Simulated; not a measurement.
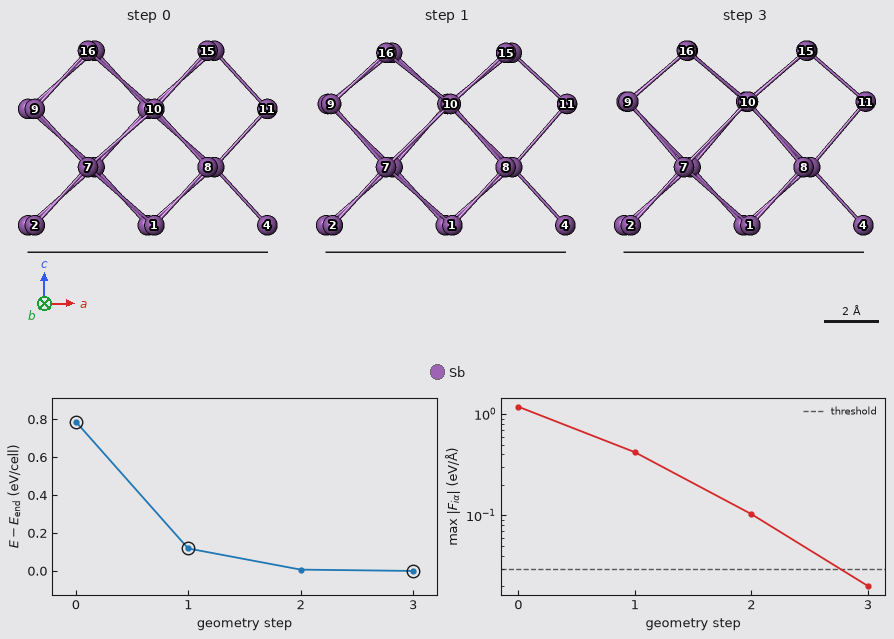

Frames of a constrained relaxation of a slab of composition Sb (cut from the R-3m phase), marked on the history of the run. Style: ball-and-stick. Shown: the cell of the calculation, outlined in the plane, without the vacuum (origin shifted), along the b axis.

Case: clean slab, lower planes held. The slab is the (1 1 0) face of Sb. 8 atoms are held fixed.

Theory: DFT PBE+D3(BJ), scalar-relativistic, plane waves, PAW. Set-up: plane-wave cutoff 420 eV; k-point mesh 2 × 3 × 1; occupations gaussian; smearing width 0.1 eV; no spin polarisation; dipole correction; atoms relaxed in a fixed cell; force threshold 0.03 eV/Å; at most 70 steps.

**What happens along the run?**

After 3 geometry steps the energy has fallen by 0.788 eV per cell of the calculation. The largest force component left free by the constraints goes from 1.2 to 0.02 eV/Å. The largest moves, 0.29 Å, are those of Sb atoms. The cell doesn't change. Near-neighbour distances that change, for instance: Sb–Sb 3.291 → 2.971 Å, Sb–Sb 2.930 → 3.194 Å, Sb–Sb 3.291 → 3.414 Å, Sb–Sb 2.930 → 2.883 Å. Among the angles between lasting bonds that change: Sb–Sb–Sb 170.9° → 178.7°, Sb–Sb–Sb 91.1° → 98.8°, Sb–Sb–Sb 170.9° → 177.5°. From step 0 to 1: Sb atoms move most (0.19 Å), energy −0.669 eV per cell of the calculation. From step 1 to 3: Sb atoms move most (0.12 Å), energy −0.119 eV per cell of the calculation.

```json
{"step": "0", "E − E(0), meV/atom": "0.00", "largest force component, eV/Å": "1.1809"}
{"step": "1", "E − E(0), meV/atom": "-41.83", "largest force component, eV/Å": "0.4209"}
{"step": "2", "E − E(0), meV/atom": "-48.81", "largest force component, eV/Å": "0.1033"}
{"step": "3", "E − E(0), meV/atom": "-49.25", "largest force component, eV/Å": "0.0202"}
```

Run time: a run of the PBE+D3(BJ) relaxation behind this (16 atoms in its input) took 87 s (wall time) on 4 threads of Arm Neoverse V2, with a peak memory of 2.6 GiB. The command was `dft run input.yaml --threads 4 --pin off --max-ram 10240MiB --backend cpu --events-out ev --progress --plain --runs-dir out`. The host was shared with other jobs. The program was a development build.
